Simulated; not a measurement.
Band-structure calculation of NbGa3 (part 2 of 2)

The same run, continued: NbGa3 (I4/mmm, 4 atoms in the cell); DFT, LDA, PAW with the program's default frozen-core files, scalar-relativistic, no spin polarisation; cutoff 420 eV, 14×14×14 k-mesh, Fermi–Dirac smearing of 0.05 eV. The structure derives from an entry of the Crystallography Open Database. It belongs to a series of runs on one base structure; here: PAW files in place of LAPW.

### File populations.tsv
```
# site	symbol	l	j	q
# orbitals = lowdin
# n_electrons = 52.000000
# spilling = 0.001374
0	Nb	0_4S	-	1.863743
0	Nb	0_5S	-	0.384216
0	Nb	1_4P	-	5.968070
0	Nb	2_4D	-	4.629671
1	Ga	0_4S	-	1.129341
1	Ga	1_4P	-	1.886491
1	Ga	2_3D	-	9.981058
2	Ga	0_4S	-	1.002762
2	Ga	1_4P	-	2.059243
2	Ga	2_3D	-	9.980972
3	Ga	0_4S	-	1.002762
3	Ga	1_4P	-	2.059243
3	Ga	2_3D	-	9.980972
```

### File rho_z.tsv
```
# z_ang	rho[e/angstrom^3]
# format = dft-planar-average/11
# lattice	-1.896500000	1.896500000	4.352450000
# lattice	1.896500000	-1.896500000	4.352450000
# lattice	1.896500000	1.896500000	-4.352450000
# sites	4
# site	41	0.000000000	0.000000000	0.000000000
# site	31	0.000000000	0.000000000	4.352450000
# site	31	-0.000000000	1.896500000	2.176225000
# site	31	1.896500000	-0.000000000	2.176225000
0.000000	1.252413e0
0.142013	1.211938e0
0.284026	1.103514e0
0.426038	9.585406e-1
0.568051	8.103259e-1
0.710064	6.811141e-1
0.852077	5.793348e-1
0.994089	5.043945e-1
1.136102	4.529133e-1
1.278115	4.230961e-1
1.420128	4.171696e-1
1.562141	4.425706e-1
1.704153	5.117921e-1
1.846166	6.392844e-1
1.988179	8.327763e-1
2.130192	1.079472e0
2.272204	1.335704e0
2.414217	1.533475e0
2.556230	1.608296e0
2.698243	1.533475e0
2.840255	1.335704e0
2.982268	1.079472e0
3.124281	8.327763e-1
3.266294	6.392844e-1
3.408307	5.117921e-1
3.550319	4.425706e-1
3.692332	4.171696e-1
3.834345	4.230961e-1
3.976358	4.529133e-1
4.118370	5.043945e-1
4.260383	5.793348e-1
4.402396	6.811141e-1
4.544409	8.103259e-1
4.686422	9.585406e-1
4.828434	1.103514e0
4.970447	1.211938e0
```

### File v_z.tsv
```
# z_ang	v_es[eV]	v_tot[eV]
# format = dft-planar-average/11
# xc	lda
# density_cutoff_ev	1680
# datasets	Nb=:simpson_from_first_knot:soft:shift=-1634310	Ga=:simpson_from_first_knot:soft:shift=-2981024
# lattice	-1.896500000	1.896500000	4.352450000
# lattice	1.896500000	-1.896500000	4.352450000
# lattice	1.896500000	1.896500000	-4.352450000
# sites	4
# site	41	0.000000000	0.000000000	0.000000000
# site	31	0.000000000	0.000000000	4.352450000
# site	31	-0.000000000	1.896500000	2.176225000
# site	31	1.896500000	-0.000000000	2.176225000
0.000000	4.378154e0	-7.835616e0
0.142013	4.437902e0	-7.763762e0
0.284026	4.614097e0	-7.550800e0
0.426038	4.894611e0	-7.208532e0
0.568051	5.252542e0	-6.765676e0
0.710064	5.639563e0	-6.275899e0
0.852077	6.012071e0	-5.791677e0
0.994089	6.359283e0	-5.335276e0
1.136102	6.697227e0	-4.903082e0
1.278115	7.045201e0	-4.486576e0
1.420128	7.405133e0	-4.090104e0
1.562141	7.756072e0	-3.734703e0
1.704153	8.063432e0	-3.449402e0
1.846166	8.297780e0	-3.254571e0
1.988179	8.451874e0	-3.147263e0
2.130192	8.543900e0	-3.099907e0
2.272204	8.599172e0	-3.080103e0
2.414217	8.630675e0	-3.070827e0
2.556230	8.641152e0	-3.067846e0
2.698243	8.630675e0	-3.070827e0
2.840255	8.599172e0	-3.080103e0
2.982268	8.543900e0	-3.099907e0
3.124281	8.451874e0	-3.147263e0
3.266294	8.297780e0	-3.254571e0
3.408307	8.063432e0	-3.449402e0
3.550319	7.756072e0	-3.734703e0
3.692332	7.405133e0	-4.090104e0
3.834345	7.045201e0	-4.486576e0
3.976358	6.697227e0	-4.903082e0
4.118370	6.359283e0	-5.335276e0
4.260383	6.012071e0	-5.791677e0
4.402396	5.639563e0	-6.275899e0
4.544409	5.252542e0	-6.765676e0
4.686422	4.894611e0	-7.208532e0
4.828434	4.614097e0	-7.550800e0
4.970447	4.437902e0	-7.763762e0
```

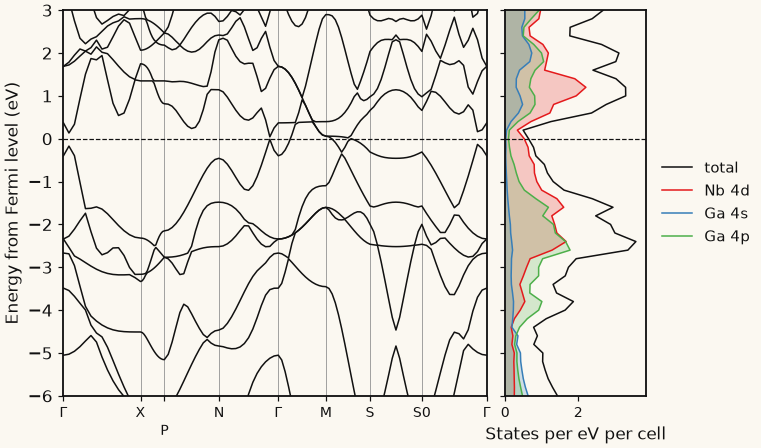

Band structure along Γ–X–P–N–Γ–M–S–S0–Γ and density of states (projected on Löwdin-orthogonalised atomic shells), with energies from the Fermi level. Bands cross the Fermi level: a metal at this level of theory.

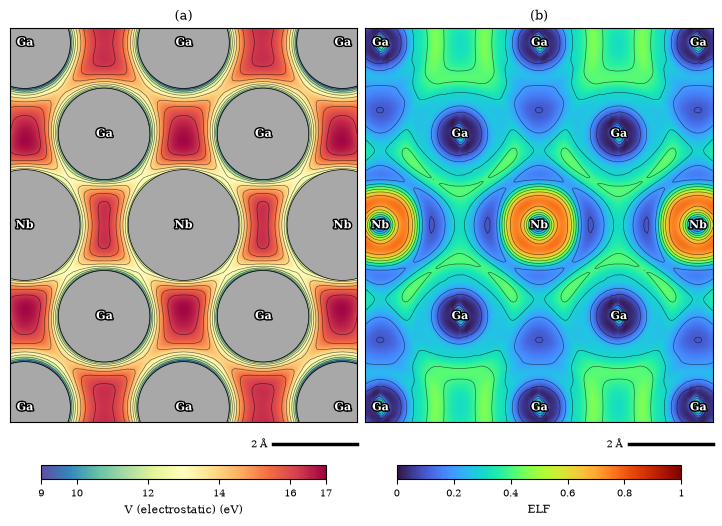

(a) electrostatic potential (local pseudopotential plus Hartree) felt by an electron; (b) ELF on the (100) plane of the conventional cell. Grey discs, where drawn, cover atomic cores. Nb–Ga (2.89 Å): the ELF is about 0.30 at the midpoint (no shared electron pair). Ga–Ga (2.89 Å): the ELF is about 0.35 at the midpoint (nearly free electrons, as in a simple metal). The strong features right at Nb and Ga lie inside the PAW spheres (semicore, d or f shells) and say nothing about bonding. Outside the cores the potential energy rises away from the atoms and is highest about 1.9 Å from the nearest atoms; outside the discs it spans about 7 eV, and its zero is arbitrary. The plotted fields are those of the smooth pseudo-waves, so they aren't physical inside the PAW spheres.

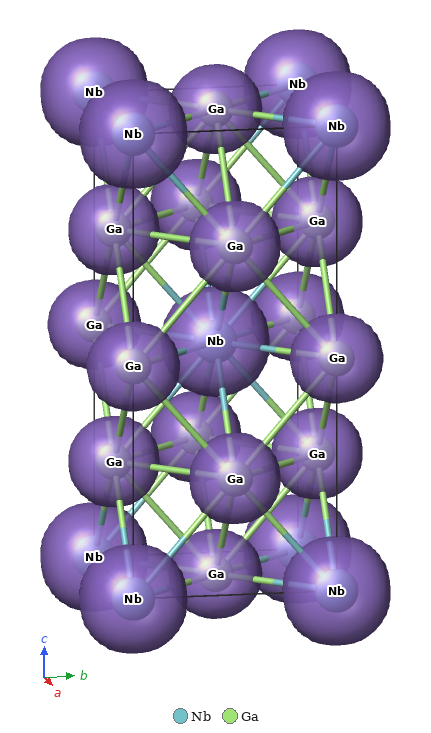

Isosurface of the valence pseudo-density at 0.6 e/Å³ (purple), seen slightly off an axis. Sticks mark near contacts. The outline is the cell set on symmetry axes. At this value the density breaks into separate islands; it holds about 75 % of the electrons treated as valence (semicore included). It is pinched off along the Nb–Ga (2.68 Å), Ga–Ga (2.68 Å), Nb–Ga (2.89 Å) and Ga–Ga (2.89 Å) contacts. On the grid the lowest density along these lines, outside the cores, is 0.32 e/Å³ (Nb–Ga, 2.68 Å), 0.28 e/Å³ (Ga–Ga, 2.68 Å), 0.25 e/Å³ (Nb–Ga, 2.89 Å) and 0.2 e/Å³ (Ga–Ga, 2.89 Å).

The run was set up as follows.

### Input file
```yaml
crystal:
  lattice:
    - [-1.8965, 1.8965, 4.35245]
    - [1.8965, -1.8965, 4.35245]
    - [1.8965, 1.8965, -4.35245]
  atoms:
    - { symbol: Nb, position: [0.0, 0.0, 0.0] }
    - { symbol: Ga, position: [0.5, 0.5, 0.0] }
    - { symbol: Ga, position: [0.75, 0.25, 0.5] }
    - { symbol: Ga, position: [0.25, 0.75, 0.5] }
kpoints:
  mp_grid: { grid: [14, 14, 14] }
  band_path:
    path:
      - [0.0, 0.0, 0.0]
      - [0.0, 0.0, 0.5]
      - [0.25, 0.25, 0.25]
      - [0.0, 0.5, 0.0]
      - [0.0, 0.0, 0.0]
      - [0.5, 0.5, -0.5]
      - [0.2974655067, 0.7025344933, -0.2974655067]
      - [-0.2974655067, 0.2974655067, 0.2974655067]
      - [0.0, 0.0, 0.0]
    npoints: 14
scf:
  occupations: { method: fermi_dirac, width: 0.05 }
hamiltonian:
  xc: lda
  pseudopotentials: { kind: paw }
output:
  forces: true
  stress: true
  eigenvalues: true
  efg: { contact_densities: true }
  populations: true
  bader: true
  dos: { projected: true, de: 0.2, e_range: [-14, 8] }
  write_density: true
  write_potential: true
  elf: true
  volumetric_format: npy
```

Command:
```bash
dft run input.yaml --threads 1 --pin off --max-ram 4096MiB --backend cpu --events-out ev --progress --plain --runs-dir out
```

### Results in brief

- outcome: converged
- space group (tolerance 0.01 Å): I4/mmm (139)
- electrons treated: 52
- free energy: −15564.9691 eV
- Fermi energy: 14.535 eV
- pressure: −5.46 GPa
- field gradient V_zz (10²¹ V/m²): Nb −6.94, Ga 12.15, Ga −2.63, Ga −2.63
- electronic character: metal
- largest force (length of the vector): under 0.001 eV/Å
- hardware: 1 thread of Arm Neoverse V1, 112 GiB of memory available, shared host
- wall time: 77 s
- peak memory: 0.62 GiB

### Remarks

Warnings of the run: the field gradients leave out spin–orbit coupling. The cell is under a tension of 5.5 GPa at this level, so it is not at its volume of zero pressure.
